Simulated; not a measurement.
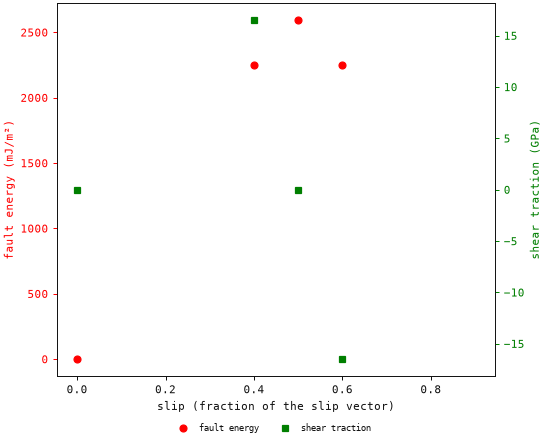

The picture above shows the fault energy and shear traction against slip for CaF₂, space group Fm-3m (No. 225).

Starting cell:
```yaml
crystal:
  lattice:
    - [2.73125, -2.73125, 0.00000]
    - [2.73125, 0.00000, -2.73125]
    - [5.46250, 5.46250, 5.46250]
  atoms:
    - { symbol: Ca, position: [0.66667, 0.66667, 0.16668] }
    - { symbol: Ca, position: [0.00000, 0.00000, 0.83335] }
    - { symbol: Ca, position: [0.33333, 0.33333, 0.50002] }
    - { symbol: F, position: [0.66667, 0.66667, 0.41668] }
    - { symbol: F, position: [0.00000, 0.00000, 0.08335] }
    - { symbol: F, position: [0.33333, 0.33333, 0.75002] }
    - { symbol: F, position: [0.66667, 0.66667, 0.91668] }
    - { symbol: F, position: [0.00000, 0.00000, 0.58335] }
    - { symbol: F, position: [0.33333, 0.33333, 0.25002] }
```

Computed with an electronic-structure code: rigid slide of a crystal across a plane by tilting cell vector c, one fault a cell, unrelaxed, by plane-wave density functional theory with PAW datasets, free energies less that of the undisturbed cell; scalar-relativistic. Level: r2SCAN, no spin polarisation.

wave cutoff 500 eV; k mesh 7×7×3; occupations Gaussian; smearing width 0.05 eV; k shift (0, 0, 0) (mesh steps); start as given; height of the cut 0 (fraction of cell vector c); slip vector (1, 0) (multiples of cell vectors a and b).

The points at slip 0.6, 0.7, 0.8 and 0.9 follow from computed ones by symmetry.

The points at slip 0.1, 0.2, 0.3, 0.7, 0.8 and 0.9 are left out of the plot. What values does the calculation give there?

```tsv
slip (fraction of the slip vector)	fault energy (mJ/m²)	shear traction (GPa)
0.1	168.3	8.78
0.2	678.3	17.43
0.3	1464.7	22.10
0.7	1464.7	-22.10
0.8	678.3	-17.43
0.9	168.3	-8.78
```

Note: odd k mesh can miss points on the zone edge; reference crystal is not relaxed.

Run times: 6 of the runs behind this (r2SCAN single point; inputs of 9 atoms) took 7.7 to 23 s of wall time each (median 20 s), on 2 threads of virtual AMD Turin (Zen 5). Launch command: `dft run input.yaml --threads 2 --pin off --max-ram 5120MiB --backend cpu --events-out ev --progress --plain --runs-dir out`. The hosts were shared, so the times are rough. The program was a development build.
